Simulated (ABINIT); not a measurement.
# Band-structure run of Ta (part 3 of 3)

Continued. System: Ta (1 atom in the cell). Method: Kohn-Sham DFT of a periodic cell, PW91, JTH PAW PBE v2.0, no spin polarisation (ABINIT 10.8.3); cutoff 517.02 eV, 11×11×11 k-mesh, fermi-dirac of 0.05 eV. The structure derives from an entry of the Crystallography Open Database.

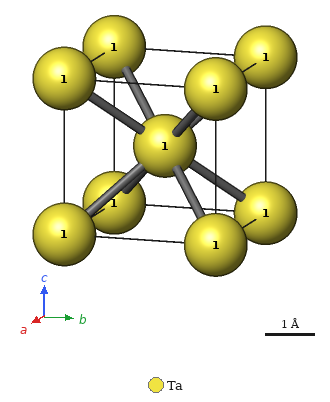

Fig. 1: The input geometry (ball-and-stick view of the cell 2 times as large as that of the calculation, set on its symmetry axes, seen slightly off an axis; atoms are numbered from 1 in the order of the input).

## The program's output, continued
```
  2.15E-12  9.87E-12  4.98E-12  5.36E-12  9.62E-12  6.80E-12  5.35E-12  8.61E-12
  2.63E-12  8.77E-12  2.64E-12  1.62E-12  5.22E-12  9.17E-08  1.64E-07  2.20E-04
  1.03E-04
 -2.4263E+00 -1.2039E+00 -1.2039E+00 -1.1901E+00 -3.4756E-02  3.0966E-03
  3.0966E-03  2.2022E-01  2.2022E-01  3.1783E-01  4.8816E-01  4.8816E-01
  5.6864E-01  9.0908E-01  9.0908E-01  1.0841E+00  1.0892E+00
 Non-SCF case, kpt   30 (  0.32143  0.03571  0.32143), residuals and eigenvalues=
  2.35E-12  6.26E-12  1.62E-12  4.68E-12  2.31E-12  1.66E-12  6.31E-12  9.59E-12
  8.21E-12  4.05E-12  1.90E-12  1.10E-12  1.53E-12  9.15E-10  1.44E-09  4.65E-05
  3.02E-03
 -2.4261E+00 -1.2070E+00 -1.2070E+00 -1.1840E+00 -5.2176E-02  4.2727E-03
  4.2727E-03  2.0866E-01  2.0866E-01  3.4879E-01  4.7979E-01  4.7979E-01
  6.4617E-01  8.4956E-01  8.4956E-01  1.1374E+00  1.1408E+00
 Non-SCF case, kpt   31 (  0.35714 -0.07143  0.35714), residuals and eigenvalues=
  2.58E-12  7.81E-12  4.75E-12  4.89E-12  4.87E-12  5.70E-12  2.99E-12  5.27E-12
  2.28E-12  1.05E-12  8.64E-12  5.13E-12  9.51E-12  2.63E-12  2.66E-12  4.05E-06
  3.15E-04
 -2.4257E+00 -1.2087E+00 -1.2087E+00 -1.1839E+00 -3.7839E-02 -1.0298E-02
 -1.0298E-02  2.0060E-01  2.0060E-01  3.7480E-01  4.8157E-01  4.8157E-01
  7.4352E-01  8.0794E-01  8.0794E-01  1.1207E+00  1.2157E+00
 Non-SCF case, kpt   32 (  0.39286 -0.17857  0.39286), residuals and eigenvalues=
  7.05E-12  9.66E-12  7.53E-12  2.11E-12  7.54E-12  9.85E-12  7.15E-12  7.70E-12
  2.57E-12  4.39E-12  5.75E-12  4.30E-12  3.82E-12  5.74E-12  4.61E-12  6.26E-09
  2.80E-07
 -2.4250E+00 -1.2091E+00 -1.2091E+00 -1.1896E+00 -3.8925E-02 -3.8925E-02
  1.3397E-02  2.0799E-01  2.0799E-01  3.9534E-01  4.6999E-01  4.6999E-01
  8.0245E-01  8.0245E-01  8.1998E-01  1.0617E+00  1.1330E+00
 Non-SCF case, kpt   33 (  0.42857 -0.28571  0.42857), residuals and eigenvalues=
  9.12E-12  2.20E-12  5.23E-12  2.88E-12  6.85E-12  1.88E-12  3.47E-12  7.28E-13
  2.78E-12  7.29E-12  8.78E-12  1.07E-12  9.85E-12  1.26E-12  1.14E-11  1.65E-09
  5.97E-08
 -2.4243E+00 -1.2087E+00 -1.2087E+00 -1.1980E+00 -7.0042E-02 -7.0042E-02
  9.8051E-02  2.3130E-01  2.3130E-01  4.0819E-01  4.3400E-01  4.3400E-01
  7.7099E-01  8.3187E-01  8.3187E-01  1.0227E+00  1.1366E+00
 Non-SCF case, kpt   34 (  0.46429 -0.39286  0.46429), residuals and eigenvalues=
  4.70E-12  9.15E-12  3.26E-12  1.76E-12  6.24E-12  2.58E-12  2.74E-12  1.84E-12
  9.52E-13  8.43E-12  3.97E-12  1.85E-12  1.73E-12  2.56E-12  1.40E-11  4.70E-10
  2.88E-05
 -2.4237E+00 -1.2081E+00 -1.2081E+00 -1.2051E+00 -9.2700E-02 -9.2700E-02
  2.0509E-01  2.6481E-01  2.6481E-01  3.8695E-01  3.8695E-01  3.9848E-01
  6.6272E-01  8.6932E-01  8.6932E-01  9.6450E-01  1.2716E+00
 Non-SCF case, kpt   35 (  0.50000 -0.50000  0.50000), residuals and eigenvalues=
  9.47E-12  5.75E-12  2.43E-12  5.25E-12  5.52E-12  5.65E-12  8.62E-12  4.66E-12
  4.19E-12  3.27E-12  6.09E-12  7.62E-12  2.14E-12  8.84E-12  1.25E-11  3.62E-11
  4.05E-07
 -2.4234E+00 -1.2078E+00 -1.2078E+00 -1.2078E+00 -1.0087E-01 -1.0087E-01
  2.8885E-01  2.8885E-01  2.8885E-01  3.5742E-01  3.5742E-01  3.5742E-01
  6.1310E-01  8.8596E-01  8.8596E-01  9.4367E-01  1.3707E+00

--- !ResultsGS
iteration_state: {dtset: 2, }
comment   : Summary of ground state results
lattice_vectors:
- [ -3.1204670,   3.1204670,   3.1204670, ]
- [  3.1204670,  -3.1204670,   3.1204670, ]
- [  3.1204670,   3.1204670,  -3.1204670, ]
lattice_lengths: [   5.40481,    5.40481,    5.40481, ]
lattice_angles: [109.471, 109.471, 109.471, ] # degrees, (23, 13, 12)
lattice_volume:   1.2153987E+02
convergence: {deltae:  0.000E+00, res2:  0.000E+00, residm:  9.899E-12, diffor:  0.000E+00, }
etotal    :  -5.90392428E+01
entropy   :   0.00000000E+00
fermie    :   3.84798582E-02
cartesian_stress_tensor: null
pressure_GPa: null
xred      :
- [  0.0000E+00,   0.0000E+00,   0.0000E+00, Ta]
cartesian_forces: null
force_length_stats: {min: null, max: null, mean: null, }
...

 Integrated electronic density in atomic spheres:
 ------------------------------------------------
 Atom  Sphere_radius  Integrated_density
    1        2.41973         10.67554021

================================================================================

 ----iterations are completed or convergence reached----

 Mean square residual over all n,k,spin=   46.125E-13; max=  98.992E-13
 reduced coordinates (array xred) for    1 atoms
       0.000000000000      0.000000000000      0.000000000000

 cartesian coordinates (angstrom) at end:
    1      0.00000000000000     0.00000000000000     0.00000000000000
 length scales=  1.889726125908  1.889726125908  1.889726125908 bohr
              =  1.000000000000  1.000000000000  1.000000000000 angstroms
 Eigenvalues (   eV  ) for nkpt=  35  k points:
 kpt#   1, nband= 17, wtk=  1.00000, kpt=  0.0000  0.0000  0.0000 (reduced coord)
 -66.14539  -32.04898  -32.04898  -32.04898   -6.83867    1.76477    1.76477    1.76477
   5.03834    5.03834   16.09062   16.09062   16.09062   27.11719   27.11721   29.55786
  29.55786
 kpt#   2, nband= 17, wtk=  1.00000, kpt=  0.0625 -0.0625  0.0625 (reduced coord)
 -66.13674  -32.11496  -32.07891  -32.07891   -6.49233    1.71773    1.71773    1.92920
   4.46819    5.23378   16.69745   16.69745   16.71679   23.71813   27.60158   29.10684
  29.10686
 kpt#   3, nband= 17, wtk=  1.00000, kpt=  0.1250 -0.1250  0.1250 (reduced coord)
 -66.11255  -32.28552  -32.16476  -32.16476   -5.51905    1.67173    1.67173    2.41541
   3.12889    5.73224   18.15985   18.36933   18.36933   19.58833   27.62327   27.62327
  29.10799
 kpt#   4, nband= 17, wtk=  1.00000, kpt=  0.1875 -0.1875  0.1875 (reduced coord)
 -66.07752  -32.49605  -32.29483  -32.29483   -4.11475    1.57181    1.81346    1.81346
   3.19840    6.18102   16.60438   19.75781   20.53140   20.53140   25.51611   25.51611
  31.70551
 kpt#   5, nband= 17, wtk=  1.00000, kpt=  0.2500 -0.2500  0.2500 (reduced coord)
 -66.03807  -32.68092  -32.45044  -32.45044   -2.64510    0.11181    2.29752    2.29752
   4.22673    6.05719   15.71392   20.39552   20.39552   21.18913   25.82685   25.82685
  31.23404
 kpt#   6, nband= 17, wtk=  1.00000, kpt=  0.3125 -0.3125  0.3125 (reduced coord)
 -66.00068  -32.80158  -32.60809  -32.60809   -1.76093   -1.10462    3.20924    3.20924
   5.40906    5.89730   16.82792   17.58493   17.58493   22.38021   27.05368   29.07160
  29.08362
 kpt#   7, nband= 17, wtk=  1.00000, kpt=  0.3750 -0.3750  0.3750 (reduced coord)
 -65.97062  -32.85536  -32.74311  -32.74311   -2.00662   -1.91940    4.57240    4.57240
   6.58546    6.88498   14.49966   14.49966   18.41217   23.30310   23.84980   27.77302
  32.72001
 kpt#   8, nband= 17, wtk=  1.00000, kpt=  0.4375 -0.4375  0.4375 (reduced coord)
 -65.95138  -32.86667  -32.83394  -32.83394   -2.55916   -2.48524    6.34134    6.34134
   7.50332    8.66129   11.62314   11.62314   17.80055   23.49779   23.89983   26.24777
  35.87278
 kpt#   9, nband= 17, wtk=  1.00000, kpt=  0.5000 -0.5000  0.5000 (reduced coord)
 -65.94479  -32.86594  -32.86594  -32.86594   -2.74494   -2.74494    7.86009    7.86009
   7.86009    9.72594    9.72594    9.72594   16.68327   24.10826   24.10826   25.67848
  37.29960
 kpt#  10, nband= 17, wtk=  1.00000, kpt=  0.4167 -0.4167  0.5000 (reduced coord)
 -65.95055  -32.89044  -32.83768  -32.81473   -2.56638   -2.52110    6.21137    6.23338
   7.91949    9.70043   10.62443   11.32222   17.86609   23.59926   23.80871   26.19051
  35.20473
 kpt#  11, nband= 17, wtk=  1.00000, kpt=  0.3333 -0.3333  0.5000 (reduced coord)
 -65.96626  -32.95683  -32.75973  -32.67279   -2.13249   -1.86786    4.04708    4.05719
   8.08496    9.53734   11.38131   13.34404   20.03867   22.58590   23.48374   27.55999
  32.14203
 kpt#  12, nband= 17, wtk=  1.00000, kpt=  0.2500 -0.2500  0.5000 (reduced coord)
 -65.98765  -33.04624  -32.65140  -32.47377   -1.88570   -0.83695    2.15864    2.77032
   8.31950    9.02426   11.89464   15.07544   19.16996   21.91930   25.98982   28.84827
  29.91601
 kpt#  13, nband= 17, wtk=  1.00000, kpt=  0.1667 -0.1667  0.5000 (reduced coord)
 -66.00898  -33.13423  -32.54083  -32.26839   -2.36591    0.47743    0.71300    3.06193
   8.02315    8.56479   12.30672   16.46534   16.60973   22.07245   28.48935   28.52678
  29.47522
 kpt#  14, nband= 17, wtk=  1.00000, kpt=  0.0833 -0.0833  0.5000 (reduced coord)
 -66.02454  -33.19777  -32.45842  -32.11370   -3.04287   -0.19268    1.87748    4.22516
   6.72513    8.75096   12.59999   14.15863   17.44276   22.91069   27.63006   27.89942
  31.32662
 kpt#  15, nband= 17, wtk=  1.00000, kpt=  0.0000  0.0000  0.5000 (reduced coord)
 -66.03022  -33.22085  -32.42793  -32.05610   -3.31838   -0.50084    2.67809    4.91447
   5.93855    8.82149   12.73927   13.01607   17.81352   23.50956   27.23152   27.70157
  30.79130
 kpt#  16, nband= 17, wtk=  1.00000, kpt=  0.0000  0.0000  0.4167 (reduced coord)
 -66.03801  -33.14791  -32.40335  -32.05559   -3.34337   -0.38055    1.98714    4.99088
   5.79315    7.93156   13.50841   13.53202   19.02933   24.21875   25.78912   27.28829
  27.47627
 kpt#  17, nband= 17, wtk=  1.00000, kpt=  0.0000  0.0000  0.3333 (reduced coord)
 -66.05922  -32.94500  -32.33562  -32.05422   -3.64983   -0.03488    1.06179    4.79990
   5.48862    6.13915   14.77829   15.51464   21.75353   23.07685   24.49948   25.52344
  26.63788
 kpt#  18, nband= 17, wtk=  1.00000, kpt=  0.0000  0.0000  0.2500 (reduced coord)
 -66.08808  -32.65859  -32.24174  -32.05240   -4.55333    0.48386    0.95974    4.36194
   4.45067    5.22238   16.25304   17.78416   20.38193   22.54648   23.99688   24.87967
  28.77691
 kpt#  19, nband= 17, wtk=  1.00000, kpt=  0.0000  0.0000  0.1667 (reduced coord)
 -66.11680  -32.36039  -32.14621  -32.05066   -5.68484    1.07387    1.39714    2.95593
   4.36062    5.07965   16.80379   18.14120   18.34278   22.66458   23.81558   27.59179
  29.70930
 kpt#  20, nband= 17, wtk=  1.00000, kpt=  0.0000  0.0000  0.0833 (reduced coord)
 -66.13774  -32.13381  -32.07521  -32.04942   -6.53174    1.56734    1.70065    2.06707
   4.73714    5.03921   16.35970   16.63076   16.87516   24.86749   25.90679   29.14068
  29.52229
 kpt#  21, nband= 17, wtk=  1.00000, kpt=  0.0000  0.0000  0.0000 (reduced coord)
 -66.14539  -32.04898  -32.04898  -32.04898   -6.83867    1.76477    1.76477    1.76477
   5.03834    5.03834   16.09062   16.09062   16.09062   27.11719   27.11721   29.55786
  29.55786
 kpt#  22, nband= 17, wtk=  1.00000, kpt=  0.0357  0.0357  0.0357 (reduced coord)
 -66.13700  -32.15044  -32.05939  -32.05939   -6.50138    1.58746    1.58746    2.15797
   4.88198    4.88198   16.30028   16.84775   16.84775   25.40015   25.40015   27.68511
  31.57160
 kpt#  23, nband= 17, wtk=  1.00000, kpt=  0.0714  0.0714  0.0714 (reduced coord)
 -66.11445  -32.40612  -32.09274  -32.09274   -5.57010    1.05202    1.05202    3.33484
   4.75680    4.75680   16.92918   18.16921   18.16921   24.01423   24.15484   24.15484
  32.67838
 kpt#  24, nband= 17, wtk=  1.00000, kpt=  0.1071  0.1071  0.1071 (reduced coord)
 -66.08460  -32.70139  -32.15376  -32.15376   -4.23397    0.35065    0.35065    4.94319
   4.94319    5.23875   17.90867   17.90867   17.97700   19.80768   25.89273   25.89273
  29.51226
 kpt#  25, nband= 17, wtk=  1.00000, kpt=  0.1429  0.1429  0.1429 (reduced coord)
 -66.05590  -32.91787  -32.24565  -32.24565   -2.70027   -0.20824   -0.20824    5.32888
   5.32888    7.66761   15.55150   16.67502   16.67502   19.44316   27.46307   29.47955
  29.47957
 kpt#  26, nband= 17, wtk=  1.00000, kpt=  0.1786  0.1786  0.1786 (reduced coord)
 -66.03514  -32.97927  -32.36565  -32.36565   -1.19888   -0.46555   -0.46555    5.72857
   5.72857   10.20290   11.75073   15.54744   15.54744   21.32668   26.77996   29.24064
  29.24064
 kpt#  27, nband= 17, wtk=  1.00000, kpt=  0.2143  0.2143  0.2143 (reduced coord)
 -66.02484  -32.87070  -32.50289  -32.50289   -0.41788   -0.41788   -0.15253    6.00799
   6.00799    9.03980   12.32490   14.67055   14.67055   23.62595   27.69533   27.73779
  27.73797
 kpt#  28, nband= 17, wtk=  1.00000, kpt=  0.2500  0.2500  0.2500 (reduced coord)
 -66.02260  -32.64018  -32.64018  -32.64018   -0.17244   -0.17244   -0.17244    6.10869
   6.10869    8.12642   13.90802   13.90802   13.90802   26.33828   26.33828   26.33867
  29.84675
 kpt#  29, nband= 17, wtk=  1.00000, kpt=  0.2857  0.1429  0.2857 (reduced coord)
 -66.02263  -32.75876  -32.75876  -32.38536   -0.94576    0.08426    0.08426    5.99248
   5.99248    8.64849   13.28364   13.28364   15.47344   24.73729   24.73729   29.50027
  29.63989
 kpt#  30, nband= 17, wtk=  1.00000, kpt=  0.3214  0.0357  0.3214 (reduced coord)
 -66.01871  -32.84407  -32.84407  -32.21923   -1.41979    0.11627    0.11627    5.67800
   5.67800    9.49105   13.05580   13.05580   17.58310   23.11765   23.11765   30.95126
  31.04400
 kpt#  31, nband= 17, wtk=  1.00000, kpt=  0.3571 -0.0714  0.3571 (reduced coord)
 -66.00717  -32.89010  -32.89010  -32.21645   -1.02966   -0.28023   -0.28023    5.45869
   5.45869   10.19896   13.10418   13.10418   20.23231   21.98527   21.98527   30.49601
  33.08074
 kpt#  32, nband= 17, wtk=  1.00000, kpt=  0.3929 -0.1786  0.3929 (reduced coord)
 -65.98859  -32.90103  -32.90103  -32.37016   -1.05921   -1.05921    0.36455    5.65958
   5.65958   10.75771   12.78900   12.78900   21.83581   21.83581   22.31281   28.88902
  30.83071
 kpt#  33, nband= 17, wtk=  1.00000, kpt=  0.4286 -0.2857  0.4286 (reduced coord)
 -65.96764  -32.88979  -32.88979  -32.59797   -1.90593   -1.90593    2.66812    6.29398
   6.29398   11.10750   11.80987   11.80987   20.97971   22.63633   22.63633   27.82969
  30.92912
 kpt#  34, nband= 17, wtk=  1.00000, kpt=  0.4643 -0.3929  0.4643 (reduced coord)
 -65.95108  -32.87330  -32.87330  -32.79125   -2.52251   -2.52251    5.58077    7.20574
   7.20574   10.52954   10.52954   10.84327   18.03347   23.65540   23.65540   26.24526
  34.60096
 kpt#  35, nband= 17, wtk=  1.00000, kpt=  0.5000 -0.5000  0.5000 (reduced coord)
 -65.94479  -32.86594  -32.86594  -32.86594   -2.74494   -2.74494    7.86009    7.86009
   7.86009    9.72594    9.72594    9.72594   16.68327   24.10826   24.10826   25.67848
  37.29960

== END DATASET(S) ==============================================================
================================================================================

 -outvars: echo values of variables after computation  --------
            acell      1.8897261259E+00  1.8897261259E+00  1.8897261259E+00 Bohr
           etotal1    -5.9039242782E+01
            fcart1    -0.0000000000E+00 -0.0000000000E+00 -0.0000000000E+00
            rprim     -1.6512800000E+00  1.6512800000E+00  1.6512800000E+00
                       1.6512800000E+00 -1.6512800000E+00  1.6512800000E+00
                       1.6512800000E+00  1.6512800000E+00 -1.6512800000E+00
           strten1    -6.9697264310E-05 -6.9697264310E-05 -6.9697264310E-05
                       0.0000000000E+00  0.0000000000E+00  0.0000000000E+00
 Calculation completed.
```

This output came from the following input.

## The input
```
ndtset 2

pp_dirpath "./"
pseudos "Ta.GGA_PBE-JTH.xml"

acell 3*1.0 Angstrom
rprim
    -1.6512800000     1.6512800000     1.6512800000
     1.6512800000    -1.6512800000     1.6512800000
     1.6512800000     1.6512800000    -1.6512800000
ntypat 1
znucl 73
natom 1
typat 1
xred
     0.0000000000     0.0000000000     0.0000000000

ecut 19.0
pawecutdg 38.0

ixc -109134

occopt 3
tsmear 0.00183747

nstep 100

iomode 3
prtwf 0
prteig 0
prtebands 0
enunit 1
prtden1 1
prtvha1 1
prtvclmb1 1
prtpot1 1

kptopt1 1
ngkpt1 11 11 11
nshiftk1 1
shiftk1 0.0 0.0 0.0
nband1 11
tolvrs1 1.0e-9

iscf2 -2
getden2 1
nband2 17
nbdbuf2 4
tolwfr2 1.0e-11
kptopt2 -5
ndivsm2 6
prteig2 1
prtvol2 -3
kptbounds2
     0.0000000000     0.0000000000     0.0000000000
     0.5000000000    -0.5000000000     0.5000000000
     0.0000000000     0.0000000000     0.5000000000
     0.0000000000     0.0000000000     0.0000000000
     0.2500000000     0.2500000000     0.2500000000
     0.5000000000    -0.5000000000     0.5000000000
```

Command:
```bash
abinit run.abi > log 2>&1
```

## Key numbers

```tsv
quantity	value
outcome	converged
space group (tolerance 0.01 Å)	Im-3m (229)
electrons treated	13
free energy	−1606.5396 eV
Fermi energy	1.047 eV
gap on the k-point mesh	none (metallic)
pressure	2.05 GPa
largest force (length of the vector)	under 0.001 eV/Å
hardware	1 thread of Intel Xeon @ 2.70GHz, 189 GiB of memory available, shared host
```

Spin–orbit coupling is left out, which matters for Ta.
